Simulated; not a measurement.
# SnO2 (Cassiterite) (P4_2/mnm): further runs

Aim: see how the results for SnO2 (Cassiterite) move with the level of theory and the settings. Levels: BLYP, r2SCAN. Tasks: band structure.

All numbers are computed with an electronic-structure code; they aren't measurements. Logs are shortened: lines on timing, memory, paths and dates and some standing lists are left out, and cuts for length are marked.

**1. Starting point**

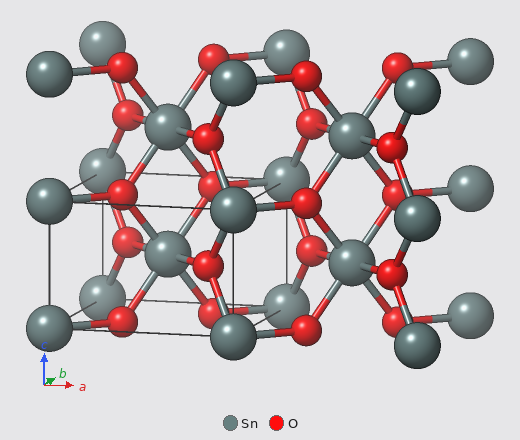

The structure, seen slightly off an axis (tin teal, oxygen red).

**2. Band structure, BLYP**

The input, input.yaml:

```yaml
crystal:
  lattice:
    - [4.738, 0.0, 0.0]
    - [0.0, 4.738, 0.0]
    - [0.0, 0.0, 3.1865]
  atoms:
    - { symbol: Sn, position: [0.5, 0.5, 0.5] }
    - { symbol: Sn, position: [0.0, 0.0, 0.0] }
    - { symbol: O, position: [0.8071, 0.1929, 0.5] }
    - { symbol: O, position: [0.6929, 0.6929, 0.0] }
    - { symbol: O, position: [0.1929, 0.8071, 0.5] }
    - { symbol: O, position: [0.3071, 0.3071, 0.0] }
hamiltonian:
  xc: blyp
  pseudopotentials: { kind: paw }
kpoints:
  mp_grid: { grid: [6, 6, 8] }
  band_path:
    path:
      - [[0.0, 0.0, 0.0], [0.0, 0.5, 0.0], [0.5, 0.5, 0.0], [0.0, 0.0, 0.0], [0.0, 0.0, 0.5], [0.0, 0.5, 0.5], [0.5, 0.5, 0.5], [0.0, 0.0, 0.5]]
      - [[0.0, 0.5, 0.0], [0.0, 0.5, 0.5]]
      - [[0.5, 0.5, 0.0], [0.5, 0.5, 0.5]]
    npoints: 14
scf:
  occupations: { method: fermi_dirac, width: 0.05 }
  n_extra_bands: 15
output:
  forces: true
  stress: true
  eigenvalues: true
  fatbands: false
  write_density: true
  write_potential: true
  elf: true
  volumetric_format: npy
```

Potentials or basis: built-in PAW.

Command:

```
$ dft run input.yaml --threads 2 --pin off --max-ram 5632MiB --backend cpu --events-out ev --progress --plain --runs-dir out
```

Log:

```text
Warning: RAYON_NUM_THREADS=2 ignored (pool sized by the plan → 2); use --threads N
scf.n_extra_bands = 15 over 26 filled bands (N_el = 52.0): the run solves 41 bands
Engine: dft, x86_64-unknown-linux-gnu
Pseudopotentials: kind: paw
Pseudopotential: Sn, paw, valence charge 14, recommended cutoff 420 eV (normal), Sn.paw
Pseudopotential: O, paw, valence charge 6, recommended cutoff 420 eV (normal), O.paw
Functional definition: BLYP
  parameter beta = 0.0042
  parameter a = 0.04918
  parameter b = 0.132
  parameter c = 0.2533
  parameter d = 0.349
  exchange = b88_x(beta = beta)
  correlation = lyp_c(a = a, b = b, c = c, d = d)
Crystal: 6 atoms, lattice volume = 71.533 Å³
Basis set: ecut = 420 eV, 1411 PW (Γ), exchange–correlation on 64×64×48 points (8 copies of the dense FFT grid, shifted against one another)
Bands: 41, of which v1, the nominal top of the filled ones, is band 26 counted from 1 (25 counted from 0)
Symmetry: 16 space group operations
Space group: P42/mnm (ITA 136), of the structure as read, at distance tolerance 4.2e-5 Å
k-points: 50 of 288
Non-local potential: Sn, projectors of the file, l = 0: 2, l = 1: 2, l = 2: 2, l = 3: 2
Non-local potential: O, projectors of the file, l = 0: 2, l = 1: 2, l = 2: 1
PAW form: soft (Blöchl's): semilocal exchange-correlation on the pseudo side does not see the compensation charge
PAW frozen core: Sn, regenerated for the run's functional, and the local potential with it (the file was generated under x = pbe(κ = 0.804, μ = 0.2195149727645171), c = pbe(β = 0.06672455060314922))
PAW frozen core: O, regenerated for the run's functional, and the local potential with it (the file was generated under x = pbe(κ = 0.804, μ = 0.2195149727645171), c = pbe(β = 0.06672455060314922))
PAW one-centre angular grid: Sn, 590 points (default); XC on 64 Gauss nodes
PAW one-centre angular grid: O, 110 points (default); XC on 64 Gauss nodes
Initial density: superposition of atomic densities (neutral atoms: chi_scale 0, normalization atom), corrected by the library's trained network
Initial wavefunctions: pseudopotential atomic-orbital guess
Functional: x = b88, c = lyp
SCF iter   1: F=—  HF=-14357.859881 eV  |F-HF|=—  |Δ(HF+E_count)|=         —  Δρ=1.88e-2  dr2=1.64e-1  ethr=1.77e-3  ⟨swp⟩=5.6  Hψ=8811  notcnv=0  defer=188
preconditioner: auto → Resta (q_TF=auto, 2.587 Å⁻¹)  ε∞=2.8  [insulator: Δε(μ)=1.483 eV  Ē_g=23.687 eV  σ=0.050 eV  W_gap=1.00  n_scr=18 (ndim 8)  ℏωp=31.7 eV  f_vac=0.027  D(μ)=0.00/eV (n_scr^D=0)  ε∞_Penn≈2.8]
SCF iter   2: F=—  HF=-14357.810938 eV  |F-HF|=—  |Δ(HF+E_count)|=   4.89e-2  Δρ=2.47e-3  dr2=3.16e-3  ethr=3.16e-4  ⟨swp⟩=2.1  Hψ=3317  notcnv=0  defer=482
SCF iter   3: F=—  HF=-14357.810677 eV  |F-HF|=—  |Δ(HF+E_count)|=   2.62e-4  Δρ=1.02e-3  dr2=3.45e-4  ethr=6.08e-6  ⟨swp⟩=2.0  Hψ=2172  notcnv=0  defer=482
SCF iter   4: F=—  HF=-14357.810832 eV  |F-HF|=—  |Δ(HF+E_count)|=   1.55e-4  Δρ=1.23e-4  dr2=7.90e-6  ethr=6.64e-7  ⟨swp⟩=2.7  Hψ=2538  notcnv=0  defer=482
SCF iter   5: F=—  HF=-14357.810884 eV  |F-HF|=—  |Δ(HF+E_count)|=   5.22e-5  Δρ=2.56e-5  dr2=2.92e-7  ethr=1.52e-8  ⟨swp⟩=2.2  Hψ=2330  notcnv=0  defer=482
SCF iter   6: F=-14357.810884 eV  HF=-14357.810884 eV  |F-HF|=1.02e-8  |Δ(HF+E_count)|=   2.06e-7  Δρ=6.23e-6  dr2=1.76e-8  ethr=1.92e-10  ⟨swp⟩=16.3  Hψ=16730  notcnv=0
SCF 1 converged in 6 iterations: F = -14357.810884 eV  dr2 = 1.76e-8
NSCF: frozen V_eff on 129 k-points
SCF converged after 6 iterations
Free energy (F): -14357.810884 eV
Harris-Foulkes:  -14357.810884 eV  (|F-HF|=1.02e-8)
Internal energy: -14357.810884 eV  (E = F + TS)
E sigma→0 (E₀):  -14357.810884 eV
Entropy (-TS):   -0.000000 eV (-0.000 meV/atom)
Fermi energy:    10.493420 eV
--- Per-component energies (eV) ---
  E_band       = -97.329079
  E_kinetic    = 1088.616522
  E_local      = -2869.806914  (includes V_loc(G=0)·N_el)
  E_nonlocal   = 137.209189
  E_hartree    = 1495.822440
  E_xc         = -1047.028486
  E_vxc        = -555.971519  (∫ρ·V_xc dr)
  E_paw        = -8979.540579  (= ΣΔE_a)
  E_vpaw       = -889.032314  (= ΣTr[D̂ρ^β])
  E_aug_tail   = 0.010259  (compensation charges beyond the density's cutoff)
  E_ewald      = -4182.851779
  E_core_change = -0.241536  (= ΣΔE_core)
  E_smearing   = -0.000000  (= −TS)
  E_closure    = 0.000000  (closes the sum)
  Σ components = -14357.810884   (vs F -14357.810884, Δ=0.00e0)
--- Forces (eV/Å), atoms counted from 1 ---
  atom   1  Sn     0.00000000    -0.00000000    -0.00000000
  atom   2  Sn     0.00000000    -0.00000000     0.00000000
  atom   3  O     -0.24519636     0.24519636     0.00000000
  atom   4  O      0.24519636     0.24519636    -0.00000000
  atom   5  O      0.24519636    -0.24519636    -0.00000000
  atom   6  O     -0.24519636    -0.24519636     0.00000000
  max |Σ_I F_I| component: 6.31e-30 eV/Å
--- Stress (GPa, compression-positive) ---
       15.353598       0.000000       0.000000
        0.000000      15.353598       0.000000
        0.000000       0.000000      19.441591
  P = ⅓ Tr σ = 16.7163 GPa (167.163 kbar)
--- Band table (eV; the first three rows and the last of 50) ---
  k-point 0: bands = ["-11.2682", "-10.5136", "-10.2418", "-10.2217", "-10.2217", "-10.1273", "-10.0946", "-10.0072", "-9.9785", "-9.9785", "-9.0172", "-7.1746", "-7.1746", "-5.4043", "1.8073", "5.8362", "5.8362", "5.9242", "6.7796", "7.8157", "7.9522", "8.6318", "8.6318", "9.0628", "9.0628", "9.8222", "11.1405", "15.9939", "16.3343", "16.3343", "20.5039", "20.5496", "21.9673", "21.9673", "22.6407", "22.7540", "25.1486", "26.6263", "29.1337", "29.6911", "29.6911"]
  k-point 1: bands = ["-11.1932", "-10.4230", "-10.3710", "-10.3710", "-10.2141", "-10.1412", "-10.0883", "-10.0077", "-9.9990", "-9.9990", "-8.9356", "-6.9283", "-6.9283", "-5.5211", "1.7860", "5.8080", "5.9790", "5.9790", "6.8293", "6.8804", "7.8342", "8.0655", "8.0655", "9.0974", "9.0974", "9.6940", "12.0894", "16.2911", "16.9744", "16.9744", "19.4988", "21.5334", "21.9045", "21.9045", "22.5038", "22.6151", "24.9514", "25.6373", "27.5563", "27.5563", "30.0929"]
  k-point 2: bands = ["-10.9960", "-10.6763", "-10.6763", "-10.2724", "-10.1415", "-10.1401", "-10.0718", "-10.0382", "-10.0382", "-10.0102", "-8.6483", "-6.3852", "-6.3852", "-5.8895", "1.7898", "5.2302", "5.6636", "6.3148", "6.3148", "7.0657", "7.0657", "7.1735", "7.3788", "8.9989", "8.9989", "9.3316", "13.6798", "16.7243", "18.3879", "18.3879", "18.8799", "21.6811", "21.6811", "21.8239", "22.3719", "22.5711", "24.3086", "24.7369", "25.9838", "25.9838", "29.0123"]
  k-point 49: bands = ["-11.0344", "-11.0344", "-10.5323", "-10.5323", "-10.0916", "-10.0916", "-10.0248", "-10.0248", "-9.9818", "-9.9818", "-7.1327", "-7.1327", "-5.7482", "-5.7482", "1.9106", "1.9106", "4.8890", "4.8890", "7.3465", "7.3465", "7.4534", "7.4534", "8.8724", "8.8724", "8.9977", "8.9977", "14.7753", "14.7753", "18.8620", "18.8620", "20.9345", "20.9345", "21.1568", "21.1568", "23.3053", "23.3053", "25.3430", "25.3430", "25.7684", "25.7684", "27.8374"]
```

Wall time 2.8 s (2 threads of AMD EPYC 9R45 (Zen 5), shared host); peak memory 0.55 GiB.

What came out:

```yaml
Free_energy: -14357.8109 eV
Pressure: 16.7 GPa
Largest_force: 0.347 eV/Å
Band_gap_on_the_k_mesh: 1.32 eV, direct
Band_gap_along_the_path: 1.32 eV, direct
```

Forces in eV/Å, atoms in the order of the input:
```
Sn   0.000  0.000  0.000
Sn   0.000  0.000  0.000
O   -0.245  0.245  0.000
O    0.245  0.245  0.000
O    0.245 -0.245  0.000
O   -0.245 -0.245  0.000
```

Stress tensor (GPa, compression positive):
```
15.35  0.00  0.00
 0.00 15.35  0.00
 0.00  0.00 19.44
```

Levels at the corners of the path, in eV from the valence-band top:
```
point  band 23  band 24  band 25  band 26  band 27  band 28  band 29  band 30
    Γ    -1.19    -0.76    -0.76     0.00     1.32     6.17     6.51     6.51
    X    -1.15    -1.15    -0.62    -0.62     4.45     4.45     7.22     7.22
    M    -1.27    -1.27    -0.89    -0.89     4.83     4.83     7.63     7.63
    Γ    -1.19    -0.76    -0.76     0.00     1.32     6.17     6.51     6.51
    Z    -1.62    -1.62    -1.23    -1.23     6.19     6.19     9.97     9.97
    R    -1.08    -1.08    -0.67    -0.67     6.46     6.46     8.25     8.25
    A    -0.95    -0.95    -0.82    -0.82     4.95     4.95     9.04     9.04
    Z    -1.62    -1.62    -1.23    -1.23     6.19     6.19     9.97     9.97
    X    -1.15    -1.15    -0.62    -0.62     4.45     4.45     7.22     7.22
    R    -1.08    -1.08    -0.67    -0.67     6.46     6.46     8.25     8.25
    M    -1.27    -1.27    -0.89    -0.89     4.83     4.83     7.63     7.63
    A    -0.95    -0.95    -0.82    -0.82     4.95     4.95     9.04     9.04
```

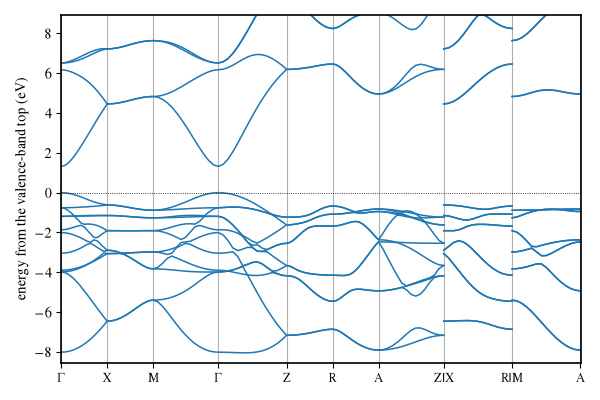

Bands along the path. Deeper bands lie below the picture.

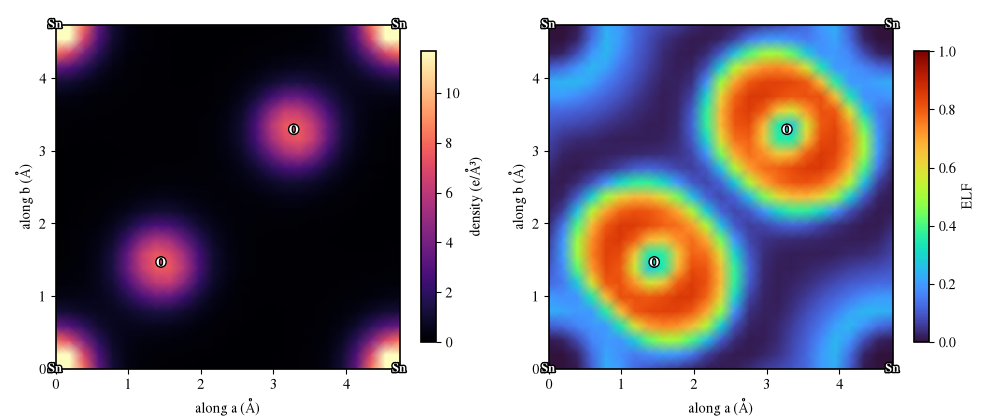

Density (left) and ELF (right) in the ab plane at z = 0.000 (fractional), which holds Sn and O. Only atoms in the plane are labelled; the density scale stops at 11.67 e/Å³. Both are smooth pseudo-fields of the valence electrons: close to the nuclei they are not physical.

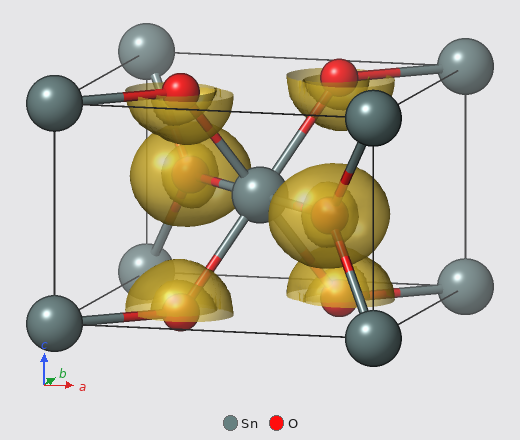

Surface of ELF = 0.76, just under the lower of the main maxima, in one cell; it is cut at the cell's faces.

The highest ELF values outside the cores: 0.86 beside O, off the lines to its neighbours, 0.6 Å from O; 0.82 in the shell around O, 0.6 Å from O; 0.82 on the O–Sn line, 0.7 Å from O.

Caveat: the pressure holds a Pulay correction of +1.0 GPa for the finite cutoff; spin-orbit coupling is left out, which moves the levels of the heavy elements; the PAW data sets come from PBE, with cores solved anew for the run's functional, which leaves a small shift of forces and pressure.

**3. Band structure, r2SCAN**

Edit input.yaml of step 2 so:

```diff
@@ -13,3 +13,3 @@
 hamiltonian:
-  xc: blyp
+  xc: r2scan
   pseudopotentials: { kind: paw }
@@ -31,5 +31 @@
   fatbands: false
-  write_density: true
-  write_potential: true
-  elf: true
-  volumetric_format: npy
```

Potentials or basis: built-in PAW.

Command:

```
$ dft run input.yaml --threads 2 --pin off --max-ram 5632MiB --backend cpu --events-out ev --progress --plain --runs-dir out
```

Run time: 5.2 s. Hardware: 2 threads of AMD EPYC 9R45 (Zen 5), shared host; peak memory 0.62 GiB.

Results (log left out):

```
Free energy             : -14352.4141 eV
Pressure                : 3.3 GPa
Largest force           : 0.242 eV/Å
Band gap on the k mesh  : 1.96 eV, direct
Band gap along the path : 1.96 eV, direct
```

Forces on the atoms (eV/Å):
```
Sn   0.000  0.000  0.000
Sn   0.000  0.000  0.000
O   -0.171  0.171  0.000
O    0.171  0.171  0.000
O    0.171 -0.171  0.000
O   -0.171 -0.171  0.000
```

Stress tensor (GPa, compression positive):
```
2.93 0.00 0.00
0.00 2.93 0.00
0.00 0.00 4.15
```

Levels at the corners of the path, in eV from the valence-band top:
| point | band 24 | band 25 | band 26 | band 27 | band 28 | band 29 |
| --- | --- | --- | --- | --- | --- | --- |
| Γ | -0.77 | -0.77 | 0.00 | 1.96 | 6.91 | 7.15 |
| X | -1.14 | -0.63 | -0.63 | 5.15 | 5.15 | 7.88 |
| M | -1.27 | -0.93 | -0.93 | 5.57 | 5.57 | 8.31 |
| Γ | -0.77 | -0.77 | 0.00 | 1.96 | 6.91 | 7.15 |
| Z | -1.69 | -1.29 | -1.29 | 7.07 | 7.07 | 10.65 |
| R | -1.12 | -0.65 | -0.65 | 7.35 | 7.35 | 8.97 |
| A | -0.98 | -0.86 | -0.86 | 5.74 | 5.74 | 9.69 |
| Z | -1.69 | -1.29 | -1.29 | 7.07 | 7.07 | 10.65 |
| X | -1.14 | -0.63 | -0.63 | 5.15 | 5.15 | 7.88 |
| R | -1.12 | -0.65 | -0.65 | 7.35 | 7.35 | 8.97 |
| M | -1.27 | -0.93 | -0.93 | 5.57 | 5.57 | 8.31 |
| A | -0.98 | -0.86 | -0.86 | 5.74 | 5.74 | 9.69 |

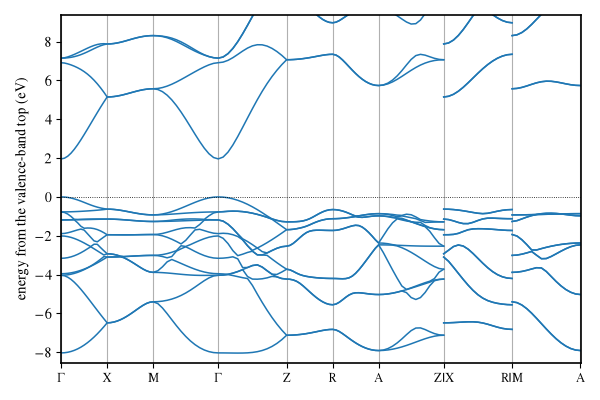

Bands along the path. Deeper bands lie below the picture.

Caveat: spin-orbit coupling is left out, which moves the levels of the heavy elements; the PAW data sets come from PBE, with cores solved anew for the run's functional, which leaves a small shift of forces and pressure.
